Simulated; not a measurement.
SbPt: several calculations on one system

## 1. Relaxation

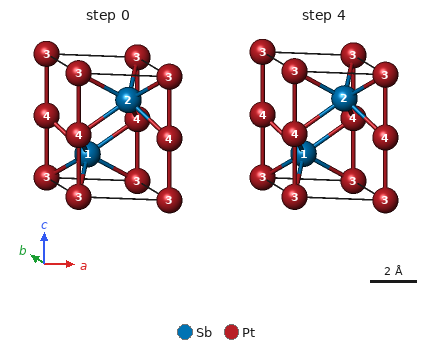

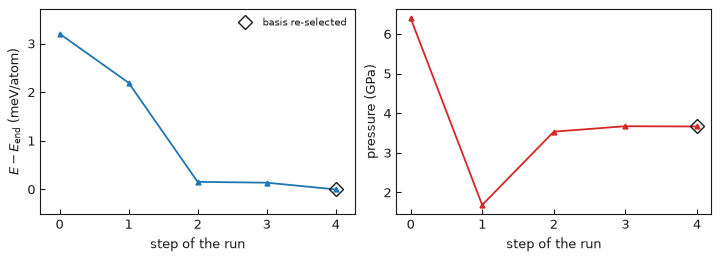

First and last geometry of a relaxation of solid SbPt (set up in P6_3/mmc), with the history of the run. Style: ball-and-stick. Shown: the cell of the calculation, slightly off an axis.

Case: biaxial strain in the a-b plane of -3.0 %; c and atoms relaxed.

Theory: DFT PBEsol, scalar-relativistic, plane waves, PAW.

The input:
```yaml
crystal:
  lattice:
    - [4.0456603634, 0.0, 0.0]
    - [-2.0228301817, 3.5036446498, 0.0]
    - [0.0, 0.0, 5.5669195832]
  atoms:
    - { symbol: Sb, position: [0.3333333333, 0.6666666667, 0.25] }
    - { symbol: Sb, position: [0.6666666667, 0.3333333333, 0.75] }
    - { symbol: Pt, position: [0.0, 0.0, 0.0] }
    - { symbol: Pt, position: [0.0, 0.0, 0.5] }
basis:
  ecutwfc: 420
kpoints:
  mp_grid: { grid: [12, 12, 10] }
hamiltonian:
  xc: pbesol
scf:
  occupations: { method: gaussian, width: 0.1 }
output:
  forces: true
  stress: true
  eigenvalues: true
relax:
  adjacent_minimum: "off"
  f_tol: 0.008
  max_steps: 40
  cell: { stress_tol: 0.015, fix: [a, b, gamma] }
```

Run as
```bash
dft run input.yaml --threads 1 --pin off --max-ram 2560MiB --backend cpu --events-out ev --progress --plain --runs-dir out
```

Question: Read the history and describe the run.

Answer: It converged. The energy falls by 3.2 meV per atom in 3 accepted moves (4 points after the start). All forces vanish by symmetry, so only the cell relaxes. Pressure: 6.40 GPa at the start and 3.67 GPa at the end. At 1 point the geometry stayed and the basis and grid were re-selected for the new cell (energy shift of 0.1 meV per atom at most each time). The atoms keep their places relative to the cell (all moves are under 0.005 Å). Cell: a = b unchanged at 4.046 Å, c 5.567 → 5.657 Å (+1.6 %). Volume +1.6 %. Some distances before and after: Pt3–Pt4 2.783 → 2.829 Å, Sb1–Pt3 2.719 → 2.731 Å. The space group stays P6_3/mmc (No. 194). The run took 76 s on 1 thread of Intel(R) Xeon(R) 6975P-C (Granite Rapids), with other jobs on the host, peak memory 0.61 GiB.

## 2. Relaxation

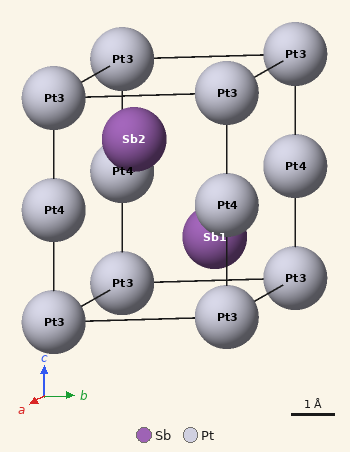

A crystal of SbPt (set up in P6_3/mmc), before the relaxation. The picture is a spheres-only view of the cell of the calculation, seen slightly off an axis.

Level of theory: DFT PBEsol, scalar-relativistic, plane waves, PAW.

The input:
```yaml
crystal:
  lattice:
    - [4.1299978706, 0.0, 0.0]
    - [-2.0649989353, 3.5766830735, 0.0]
    - [0.0, 0.0, 5.472]
  atoms:
    - { symbol: Sb, position: [0.3333333333, 0.6666666667, 0.25] }
    - { symbol: Sb, position: [0.6666666667, 0.3333333333, 0.75] }
    - { symbol: Pt, position: [0.0, 0.0, 0.0] }
    - { symbol: Pt, position: [0.0, 0.0, 0.5] }
basis:
  ecutwfc: 420
kpoints:
  mp_grid: { grid: [12, 12, 8] }
hamiltonian:
  xc: pbesol
scf:
  occupations: { method: gaussian, width: 0.1 }
output:
  forces: true
  stress: true
  eigenvalues: true
relax:
  adjacent_minimum: "off"
  f_tol: 0.005
  max_steps: 80
  cell: { stress_tol: 0.05 }
```

Run as
```bash
dft run input.yaml --threads 1 --pin off --max-ram 2560MiB --backend cpu --events-out ev --progress --plain --runs-dir out
```

### Predict the outcome.

Over 2 accepted moves (4 points after the start) the energy falls by 3.7 meV per atom. All forces vanish by symmetry, so only the cell relaxes. The pressure goes from 2.70 to −0.01 GPa. The line search rejected the trial step at point 1 of the run, counted from 0. At 1 point the geometry stayed and the basis and grid were re-selected for the new cell (energy shift of 0.2 meV per atom at most each time). No atom moves by more than 0.005 Å relative to the cell. The volume changes by +1.9 %, with a = b 4.130 → 4.171 Å (+1.0 %), c 5.472 → 5.468 Å (−0.1 %). Among the contacts that change: Sb1–Pt3 2.749 → 2.769 Å. The space group stays P6_3/mmc (No. 194). The run took 70 s on 1 thread of Arm Neoverse V2 (shared host), peak memory 0.51 GiB.

After the run, drawn alike:

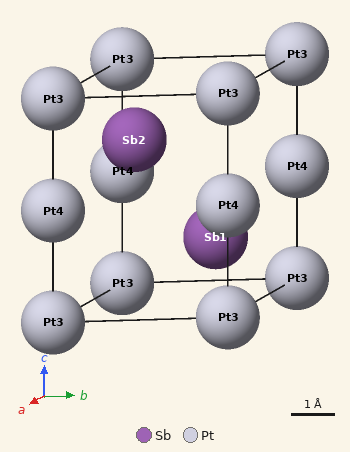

## 3. Series

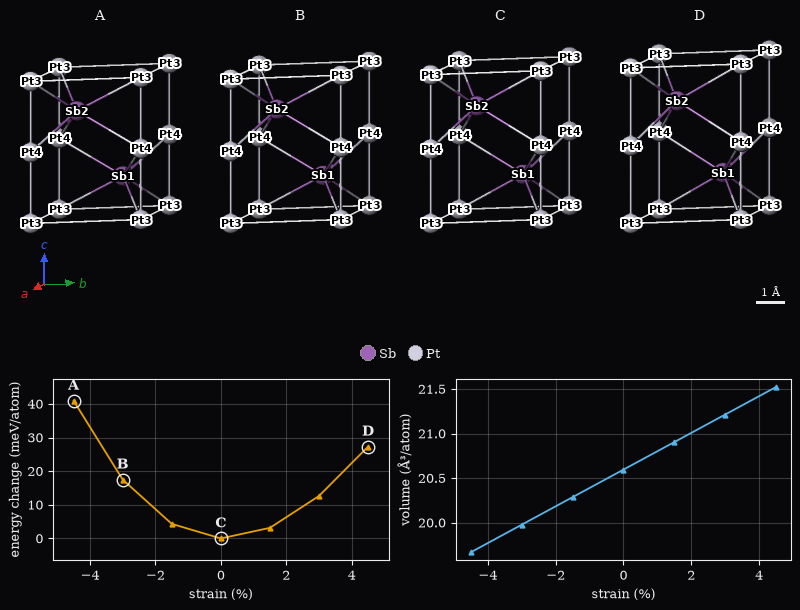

Members of a series of calculations on solid SbPt (set up in P6_3/mmc), marked on the first curve. The picture is a ball-and-stick view of the cell of the calculation, seen slightly off an axis.

Method: DFT PBEsol, scalar-relativistic, plane waves, PAW. Set-up: plane-wave cutoff 420 eV; k-point mesh 12 × 12 × 10; occupations gaussian; smearing width 0.1 eV; no spin polarisation.

### Describe the series.

Strain along c alone, the other axes held, atoms relaxed. A (strain −4.5 %): energy change 40.9 meV/atom, volume 19.67 Å³ per atom. B (strain −3.0 %): energy change 17.5 meV/atom, volume 19.98 Å³ per atom. C (strain 0.0 %): energy change 0.0 meV/atom, volume 20.60 Å³ per atom. D (strain 4.5 %): energy change 27.3 meV/atom, volume 21.52 Å³ per atom. The rest compares A with D. Cell: a = b unchanged at 4.171 Å, c 5.222 → 5.715 Å (+9.4 %). Volume +9.4 %. Near-neighbour distances before and after: Pt–Pt 2.611 → 2.857 Å, Pt–Sb 2.739 → 2.800 Å.
